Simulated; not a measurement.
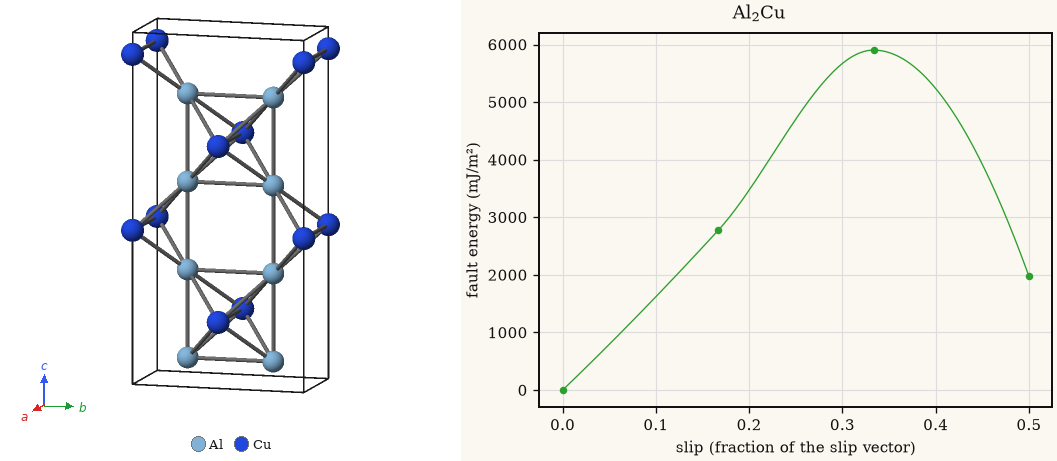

The picture above shows the fault energy against slip for Al₂Cu, space group P4/mmm (No. 123). The cell is drawn beside the plot.

Structure:
```xyz
12
Lattice="0.0000 0.0000 -2.8464 -4.0842 4.0842 0.0000 8.1683 8.1683 0.0000" Properties=species:S:1:pos:R:3 pbc="T T T"
Al    1.5316    3.5737   -1.4232
Al    1.5316    7.6578   -1.4232
Al    5.6157    7.6578   -1.4232
Al   -2.5526    3.5737   -1.4232
Al   -0.5105    1.5316   -1.4232
Al   -0.5105    5.6157   -1.4232
Al    3.5737    5.6157   -1.4232
Al    3.5737    9.6999   -1.4232
Cu   -0.5105    3.5737    0.0000
Cu    3.5737    3.5737    0.0000
Cu    3.5737    7.6578    0.0000
Cu    7.6578    7.6578    0.0000
```

Method: rigid slide of a crystal across a plane by tilting cell vector c, one fault a cell, unrelaxed, by plane-wave density functional theory with PAW datasets, free energies less that of the undisturbed cell; scalar-relativistic. Level: PBEsol, no spin polarisation.

```json
{"setting": "wave cutoff", "value": "420 eV"}
{"setting": "k mesh", "value": "16×8×4"}
{"setting": "occupations", "value": "Gaussian"}
{"setting": "smearing width", "value": "0.15 eV"}
{"setting": "k shift", "value": "(0, 0, 0) (mesh steps)"}
{"setting": "start", "value": "relaxed"}
{"setting": "height of the cut", "value": "0 (fraction of cell vector c)"}
{"setting": "slip vector", "value": "(1, -1) (multiples of cell vectors a and b)"}
```

How high is the barrier to slip, and is there a metastable fault?

The highest fault energy among the points, a lower bound to the barrier to rigid slip along this vector, is 5900 mJ/m² at slip 0.333; a local minimum shows at slip 0.5 or so, which may mark a metastable fault.

Keep in mind: atoms far too close at some points of the scan.

The computed values:

```csv
slip (fraction of the slip vector),fault energy (mJ/m²)
0.0000,0
0.1667,2772
0.3333,5903
0.5000,1974
```

Run times: 4 of the runs behind this (PBEsol single point; inputs of 12 atoms) took 53 s to 3.2 min of wall time each, on 2 threads of Intel Xeon at 2.7 GHz. Launch command: `dft run input.yaml --threads 2 --pin off --max-ram 5120MiB --backend cpu --events-out ev --progress --plain --runs-dir out`. The hosts were shared, and the program was a development build.
